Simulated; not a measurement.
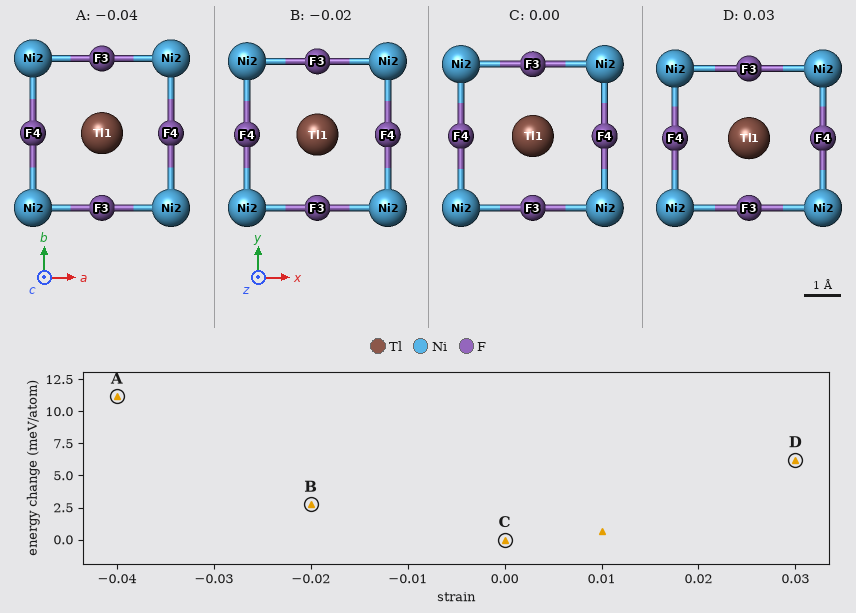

A crystal of TlNiF3 (Pm-3m): the cell is strained along x and oppositely along y, with the atoms kept at their fractional coordinates. x, y and z are the Cartesian axes of the input. The lettered frames are marked on the plot. Style: ball-and-stick. Shown: the cell of the calculation, along the c axis.

Theory: DFT PBEsol, scalar-relativistic, plane waves, PAW. (plane-wave cutoff 420 eV; k-point mesh 8 × 8 × 8; occupations gaussian; smearing width 0.03 eV; collinear spin). Energies (free energies at the smearing named) are counted from the relaxed crystal.

Q: What does the scan show?

A: The lowest computed point lies at the strain 0.00 (0.0 meV/atom). The curvature at zero strain, (1/V) d²E/dε², is about 160 GPa; it is C₁₁ + C₂₂ − 2C₁₂ with clamped ions. The distortion takes the space group from Pm-3m to Pmmm. At the strain −0.04 the cell of the drawing goes a 4.071 → 3.908 Å, b 4.071 → 4.234 Å.

Time and hardware: 5 of the runs behind this (PBEsol single point; inputs of 5 atoms) took 12 to 53 s of wall time each (median 48 s), on one thread of Intel Xeon Platinum 8488C (Sapphire Rapids). The hosts were shared, and the program was a development build.
